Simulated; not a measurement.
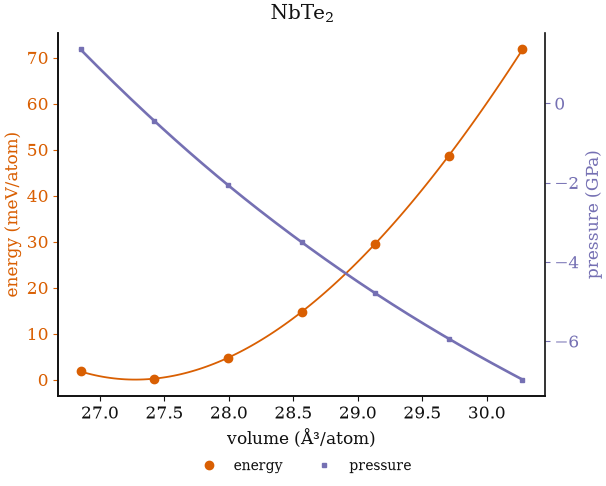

**Figure.** Energy and pressure against volume for NbTe₂, space group P-3m1 (No. 164).

A third-order Birch–Murnaghan fit gives V0 = 27.27 Å³/atom, B0 = 83.9 GPa and B′ = 4.4. The energy is 1.78 meV/atom at volume 26.85 Å³/atom and 71.77 meV/atom at 30.28 Å³/atom; the lowest computed point is at volume 27.42 Å³/atom (0.20 meV/atom). The pressure falls from 1.36 GPa at volume 26.85 Å³/atom to −6.97 GPa at 30.28 Å³/atom, and changes sign near 27.28 Å³/atom.

How it was computed, with an electronic-structure code: all-electron LAPW DFT, no spin polarisation; energies at scaled volumes of the given cell, shape and fractions fixed, counted from the fit's minimum, third-order Birch-Murnaghan fit. Level: PBEsol.

k mesh 8×8×4; occupations Fermi–Dirac; smearing width 0.05 eV; potentials all electron LAPW, scalar relativistic; program settings basis error eV/atom 0.001.

Cell as given: a = 3.720 Å, b = 3.720 Å, c = 7.148 Å, α = 90.00°, β = 90.00°, γ = 120.00°; 3 atoms.

Caveats: the atomic fractions, and in a volume scan the shape, are frozen while scaling, which makes layered, chain and framework solids too stiff.

Time and hardware: the PBEsol equation of state behind this (3 atoms in its input) took 81 s on 2 threads of Arm Neoverse V2. The host was shared with other jobs. The program was a development build.
